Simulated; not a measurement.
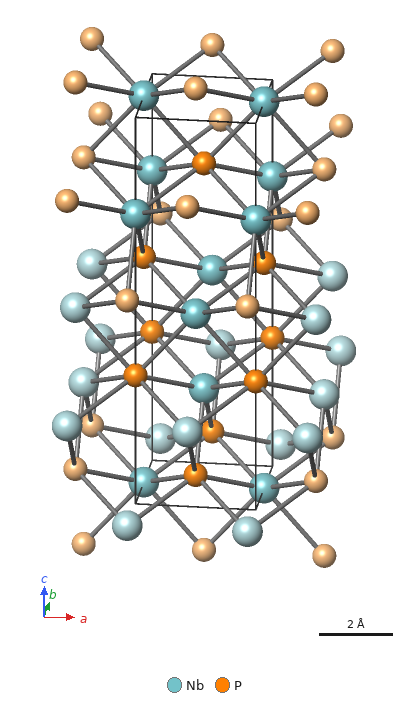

Fig. 1: The structure (ball-and-stick view of the cell 2 times as large as that of the calculation, set on its symmetry axes, seen at an oblique angle; neighbours outside the cell are drawn fainter). Near neighbours in the crystal (not all of them lie inside the picture): Nb has 6 P at 2.54 to 2.55 Å; P has 6 Nb at 2.54 to 2.55 Å.

# NbP: band-structure calculation

NbP (4 atoms in the cell), computed with DFT r2SCAN, scalar-relativistic, plane waves, PAW, no spin polarisation.

The structure derives from a Materials Project entry. Figures and captions count atoms from 1; the log counts them from 0 in places.

The input:
```yaml
crystal:
  lattice:
    - [-1.6735233655, 1.6735233655, 5.7139826247]
    - [1.6735233655, -1.6735233655, 5.7139826247]
    - [1.6735233655, 1.6735233655, -5.7139826247]
  atoms:
    - { symbol: Nb, position: [0.7500346791, 0.7500346791, 0.0] }
    - { symbol: Nb, position: [0.5000346791, 1.0000346791, 0.5] }
    - { symbol: P, position: [0.3325938959, 0.3325938959, 0.0] }
    - { symbol: P, position: [0.0825938959, 0.5825938959, 0.5] }
basis:
  ecutwfc: 500
kpoints:
  mp_grid: { grid: [18, 18, 18] }
  band_path:
    path:
      - [[0.0, 0.0, 0.0], [0.0, 0.0, 0.5], [0.25, 0.25, 0.25], [0.0, 0.5, 0.0], [0.0, 0.0, 0.0], [0.5, 0.5, -0.5], [0.27144498, 0.72855502, -0.27144498]]
      - [[-0.27144498, 0.27144498, 0.27144498], [0.0, 0.0, 0.0]]
      - [[0.0, 0.0, 0.5], [-0.04288997, 0.04288997, 0.5]]
      - [[0.5, 0.5, -0.04288997], [0.5, 0.5, -0.5]]
    npoints: 14
hamiltonian:
  xc: r2scan
scf:
  occupations: { method: gaussian, width: 0.1 }
  n_extra_bands: 10
output:
  forces: true
  stress: true
  eigenvalues: true
  populations: true
  dos: { projected: true, de: 0.02, nscf_kmesh: { grid: [27, 27, 27] } }
  bader: true
  write_density: true
  write_potential: true
  elf: true
  volumetric_format: npy
```

Run as:
```bash
dft run input.yaml --threads 2 --pin off --max-ram 5120MiB --backend cpu --events-out ev --progress --plain --runs-dir out
```

Log:
```
basis.fft_grid_basis auto: the FFT boxes are laid along the combinations [[1, -1, 0], [0, 1, 0], [1, 0, 1]] of the cell's own vectors, 4.733, 6.185 and 3.347 Å long. The dense box has 36×48×25 points. Along the cell's own vectors, as sized, it would have 48×48×48, 2.56 times as many. Of the 8 symmetry operations that the crystal satisfies within crystal.symmetry.tolerance (time reversal apart; of a slab, those that keep its plane) the dense box along the cell's own vectors carries 8, and the one as laid loses 7 of those. basis.fft_grid_basis: typed keeps the cell's own vectors: state it where this run's energies or levels are differenced outside the engine with another run's, or held beside a run that keeps those vectors. Those combinations have planes normal to reciprocal vector 3, as the cell's own vectors have. Each planar average written beside output.write_density, output.write_potential has a row for each plane of the box: 25. The volumetric files lie along those combinations, not along the cell's own vectors: a cube or XSF file states them, and fields.json those of NumPy files.
scf.n_extra_bands = 10 over 18 filled bands (N_el = 36.0): the run solves 28 bands
Engine: dft, x86_64-unknown-linux-gnu
Pseudopotentials: kind: paw
Pseudopotential: Nb, paw, valence charge 13, recommended cutoff 500 eV (meta_gga), Nb.paw
Pseudopotential: P, paw, valence charge 5, recommended cutoff 500 eV (meta_gga), P.paw
Functional definition: r2SCAN
  parameter k0 = 0.174
  parameter k1 = 0.065
  parameter a1 = 4.9479
  exchange = r2scan_x(k0 = k0, k1 = k1, a1 = a1)
  correlation = r2scan_c
Crystal: 4 atoms, lattice volume = 64.012 Å³
Basis set: ecut = 500 eV, 1625 PW (Γ), FFT grids on a1−a2, a2, a1+a3, exchange–correlation on 144×192×100 points (64 copies of the dense FFT grid, shifted against one another)
Bands: 28, of which v1, the nominal top of the filled ones, is band 18 counted from 1 (17 counted from 0)
Symmetry: 8 space group operations
Space group: I41md (ITA 109), of the structure as read, at distance tolerance 4.0e-5 Å
k-points: 480 of 5832 (time reversal used)
Non-local potential: Nb, projectors of the file, l = 0: 3, l = 1: 2, l = 2: 2, l = 3: 1
Non-local potential: P, projectors of the file, l = 0: 2, l = 1: 2, l = 2: 2
PAW form: soft (Blöchl's): semilocal exchange-correlation on the pseudo side does not see the compensation charge
PAW frozen core: Nb, regenerated for the run's functional (the file was generated under x = pbe(κ = 0.804, μ = 0.2195149727645171), c = pbe(β = 0.06672455060314922))
PAW frozen core: P, regenerated for the run's functional (the file was generated under x = pbe(κ = 0.804, μ = 0.2195149727645171), c = pbe(β = 0.06672455060314922))
PAW one-centre angular grid: Nb, 590 points (default); XC on 160 Gauss nodes
PAW one-centre angular grid: P, 302 points (default); XC on 160 Gauss nodes
Initial density: superposition of atomic densities (neutral atoms: chi_scale 0, normalization atom), corrected by the library's trained network
Initial wavefunctions: pseudopotential atomic-orbital guess
Functional: x = r2scan, c = r2scan; τ floored in thin density (d = 2e-4 eV/Å³)
SCF iter   1: F=—  HF=-10649.962089 eV  |F-HF|=—  |Δ(HF+E_count)|=         —  Δρ=1.23e-2  dr2=1.04e-1  dr2_τ=5.04e-2  ethr=1.77e-3  ⟨swp⟩=6.0  Hψ=67116  notcnv=0  defer=112
preconditioner: auto → Kerker (q_TF=auto, 2.479 Å⁻¹)  [metal: Δε(μ)=0.026 eV  Ē_g=9.169 eV  σ=0.100 eV  W_gap=0.14  n_scr=12 (ndim 8)  ℏωp=20.8 eV  f_vac=0.000  D(μ)=0.32/eV (n_scr^D=0)]
SCF iter   2: F=—  HF=-10650.011245 eV  |F-HF|=—  |Δ(HF+E_count)|=   4.92e-2  Δρ=6.30e-3  dr2=1.82e-2  dr2_τ=2.29e-3  ethr=2.88e-4  ⟨swp⟩=2.8  Hψ=25760  notcnv=0  defer=1108
SCF iter   3: F=—  HF=-10650.016320 eV  |F-HF|=—  |Δ(HF+E_count)|=   5.07e-3  Δρ=1.80e-3  dr2=1.23e-3  dr2_τ=6.35e-5  ethr=5.06e-5  ⟨swp⟩=2.9  Hψ=20955  notcnv=0  defer=1108
SCF iter   4: F=—  HF=-10650.017412 eV  |F-HF|=—  |Δ(HF+E_count)|=   1.09e-3  Δρ=3.65e-4  dr2=8.00e-5  dr2_τ=6.07e-6  ethr=3.41e-6  ⟨swp⟩=3.0  Hψ=20857  notcnv=0  defer=1108
SCF iter   5: F=—  HF=-10650.017473 eV  |F-HF|=—  |Δ(HF+E_count)|=   6.16e-5  Δρ=9.01e-5  dr2=4.51e-6  dr2_τ=2.54e-7  ethr=2.22e-7  ⟨swp⟩=2.0  Hψ=17262  notcnv=0  defer=1108
SCF iter   6: F=—  HF=-10650.017477 eV  |F-HF|=—  |Δ(HF+E_count)|=   3.19e-6  Δρ=2.20e-5  dr2=4.42e-7  dr2_τ=3.48e-8  ethr=1.25e-8  ⟨swp⟩=2.0  Hψ=17121  notcnv=0  defer=1108
SCF iter   7: F=-10650.017477 eV  HF=-10650.017477 eV  |F-HF|=1.92e-8  |Δ(HF+E_count)|=   1.69e-7  Δρ=6.37e-6  dr2=2.56e-8  dr2_τ=1.45e-9  ethr=2.78e-10  ⟨swp⟩=14.1  Hψ=89657  notcnv=0
SCF 1 converged in 7 iterations: F = -10650.017477 eV  dr2 = 2.56e-8
  greatest PAW one-centre occupation: 1.000 electrons in one spin orbital (limit 2), on the Nb atom at site 1 (counted from 0), in its partial waves of l = 0
NSCF: frozen V_eff on 130 k-points
NSCF: frozen V_eff on 1470 k-points
SCF converged after 7 iterations
Free energy (F): -10650.017477 eV
Harris-Foulkes:  -10650.017477 eV  (|F-HF|=1.92e-8)
Internal energy: -10650.015765 eV  (E = F + TS)
E sigma→0 (E₀):  -10650.016621 eV
Entropy (-TS):   -0.001712 eV (-0.428 meV/atom)
Fermi energy:    14.995486 eV
--- Per-component energies (eV) ---
  E_band       = -169.597453
  E_kinetic    = 932.302920
  E_local      = -1713.674594  (includes V_loc(G=0)·N_el)
  E_nonlocal   = 302.904405
  E_hartree    = 556.225601
  E_xc         = -459.759364
  E_vxc        = -608.243942  (∫ρ·V_xc dr)
  E_paw        = -7331.384695  (= ΣΔE_a)
  E_vpaw       = -230.760527  (= ΣTr[D̂ρ^β])
  E_aug_tail   = 0.000009  (compensation charges beyond the density's cutoff)
  E_vtau       = 35.422057  (kinetic-family band-sum trace: ∫τ·v_τ [+ j·A + Jᵃ·Aᵃ] dr)
  E_ewald      = -2936.063502
  E_core_change = -0.566546  (= ΣΔE_core)
  E_smearing   = -0.001712  (= −TS)
  E_closure    = -0.000000  (closes the sum)
  Σ components = -10650.017477   (vs F -10650.017477, Δ=0.00e0)
--- Forces (eV/Å), atoms counted from 1 ---
  atom   1  Nb    -0.00000000     0.00000000    -0.02261642
  atom   2  Nb     0.00000000    -0.00000000    -0.02261642
  atom   3  P     -0.00000000     0.00000000     0.02261021
  atom   4  P      0.00000000    -0.00000000     0.02261021
  max |Σ_I F_I| component: 1.24e-5 eV/Å
--- Stress (GPa, compression-positive) ---
       -0.804870      -0.000000      -0.000000
       -0.000000      -0.804870      -0.000000
       -0.000000      -0.000000      -0.068961
  P = ⅓ Tr σ = -0.5596 GPa (-5.596 kbar)
--- Band table (eV; the first three rows and the last of 480) ---
  k-point 0: bands = ["-41.8073", "-41.7645", "-17.3804", "-17.1539", "-17.1539", "-17.0071", "-17.0071", "-16.9561", "1.5495", "4.1020", "8.4769", "11.7926", "12.5618", "12.5618", "12.7587", "13.2110", "13.4969", "13.4969", "15.8475", "16.6673", "17.8311", "18.2708", "18.2708", "18.5904", "19.2739", "19.2739", "21.4851", "21.6754"]
  k-point 1: bands = ["-41.8058", "-41.7637", "-17.3756", "-17.1632", "-17.1608", "-17.0170", "-17.0140", "-16.9546", "1.6383", "4.1316", "8.5212", "11.6362", "12.4962", "12.5990", "12.6659", "13.0353", "13.5126", "13.6401", "15.7100", "16.4590", "17.7915", "18.0363", "18.4799", "18.7408", "19.2289", "19.5337", "21.7260", "22.1209"]
  k-point 2: bands = ["-41.8015", "-41.7614", "-17.3622", "-17.1897", "-17.1801", "-17.0427", "-17.0337", "-16.9532", "1.8946", "4.2078", "8.6702", "11.2638", "12.1806", "12.3634", "12.3640", "13.0059", "13.7392", "13.8929", "15.4294", "15.9442", "17.6959", "17.8958", "18.8394", "19.0109", "19.2149", "20.0467", "22.3822", "23.1715"]
  k-point 479: bands = ["-41.7859", "-41.7859", "-17.1720", "-17.1720", "-17.1636", "-17.1636", "-16.9970", "-16.9970", "2.5905", "2.5905", "10.7212", "10.7212", "12.0867", "12.0867", "12.2183", "12.2183", "14.3201", "14.3201", "16.2301", "16.2301", "17.4533", "17.4533", "18.8265", "18.8265", "19.8814", "19.8814", "22.1929", "22.1929"]
--- Löwdin populations: 4 sites ---
  site symbol       q [e]
     0     Nb     12.8741
     1     Nb     12.8741
     2      P      4.9915
     3      P      4.9915
  spilling = 0.007469 (of n_electrons = 36.000000)
--- Bader charges: 4 sites ---
  site symbol  charge [e]  shift [e]
     0     Nb      1.2309     0.0019
     1     Nb      1.2309     0.0019
     2      P     -1.2309     0.0019
     3      P     -1.2309     0.0019
  estimated error of the sums over rays = 8.1e-4 e
```

File bader_charges.tsv:
```
# site	symbol	x_ang	y_ang	z_ang	partial_charge_e	electrons	volume_ang3	relative_density_drop	shared_charge_e	partial_wave_shift_e
# quadrature_error_electrons = 8.1e-4
0	Nb	0.0000	0.0000	8.5714	1.23089	39.76911	13.98	-	1.23089	0.00187
1	Nb	1.6735	0.0000	5.7144	1.23091	39.76909	13.98	-	1.23091	0.00187
2	P	0.0000	0.0000	3.8009	-1.23091	16.23091	18.02	-	-1.23091	0.00187
3	P	1.6735	0.0000	0.9439	-1.23090	16.23090	18.02	-	-1.23090	0.00187
```

File populations.tsv:
```
# site	symbol	l	j	q
# orbitals = lowdin
# n_electrons = 36.000000
# spilling = 0.007469
0	Nb	0_4S	-	1.928322
0	Nb	0_5S	-	0.558377
0	Nb	1_4P	-	5.985692
0	Nb	2_4D	-	4.401678
1	Nb	0_4S	-	1.928322
1	Nb	0_5S	-	0.558377
1	Nb	1_4P	-	5.985692
1	Nb	2_4D	-	4.401678
2	P	0_3S	-	1.368002
2	P	1_3P	-	3.623493
3	P	0_3S	-	1.368002
3	P	1_3P	-	3.623493
```

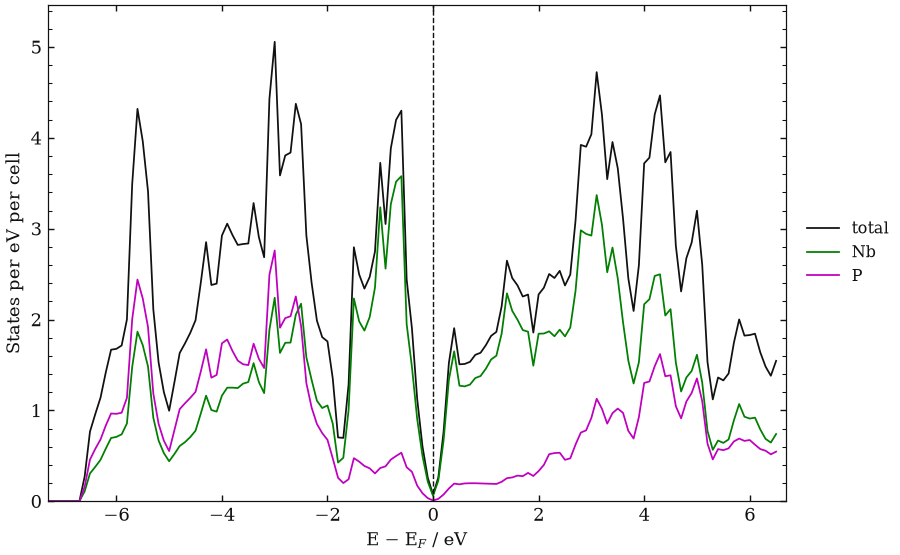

Fig. 2: Density of states (projected on Löwdin-orthogonalised atomic shells), with energies from the Fermi level. There are states at the Fermi level: a metal at this level of theory.

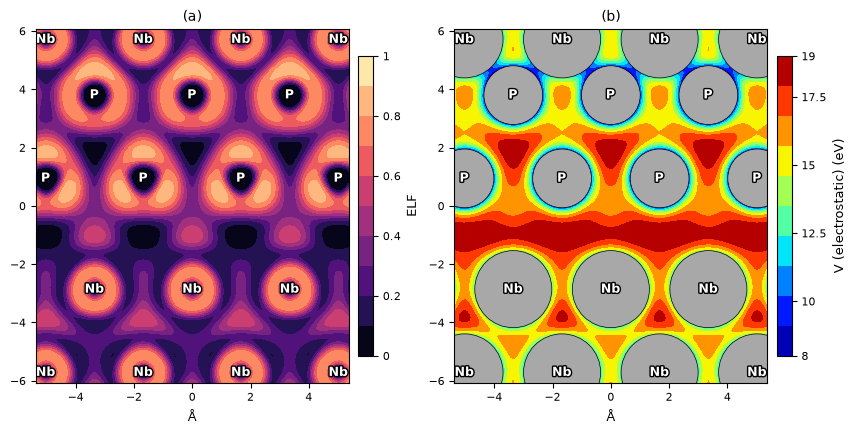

Fig. 3: (a) ELF; (b) electrostatic potential (local pseudopotential plus Hartree) felt by an electron on the (100) plane of the conventional cell. Grey discs, where drawn, cover atomic cores. The plane passes through Nb and P nuclei. Nb–P (2.54 Å): the ELF is about 0.35 at the midpoint (no shared pair; the contact is polar). The ELF has a maximum of about 0.60 in the space between the atoms. The strong features right at Nb lie inside the PAW spheres (semicore, d or f shells) and say nothing about bonding. Outside the cores the potential energy rises away from the atoms and is highest about 2.0 Å from the nearest atoms; outside the discs it spans about 11 eV, and its zero is arbitrary. The plotted fields are those of the smooth pseudo-waves, so they aren't physical inside the PAW spheres.

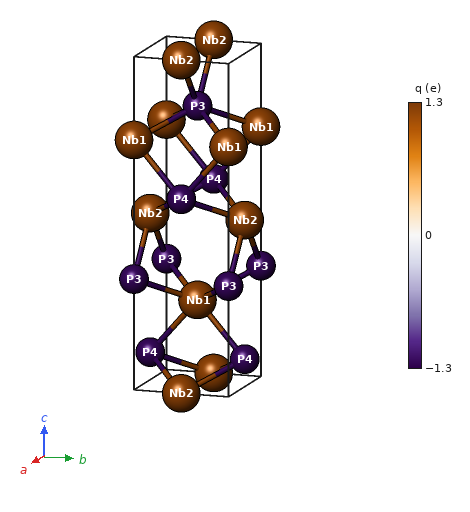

Fig. 4: Bader charges, as the colour of each atom (ball-and-stick view of the cell 2 times as large as that of the calculation, set on its symmetry axes, seen slightly off an axis; atoms are numbered from 1 in the order of the input). By element: Nb +1.23 and P −1.23 e.

Key numbers:

```csv
quantity,value
outcome,converged
space group (tolerance 0.01 Å),I4₁md (109)
electrons treated,36
free energy,−10650.0175 eV
Fermi energy,14.995 eV
gap on the k-point mesh,none (metallic)
pressure,−0.56 GPa
largest force (length of the vector),0.023 eV/Å
hardware,"2 threads of Intel Xeon @ 2.50GHz (Skylake/Cascade Lake), 128 GiB of memory available, shared host"
wall time,4.5 min (CPU time 8.9 min)
peak memory,2.1 GiB
```
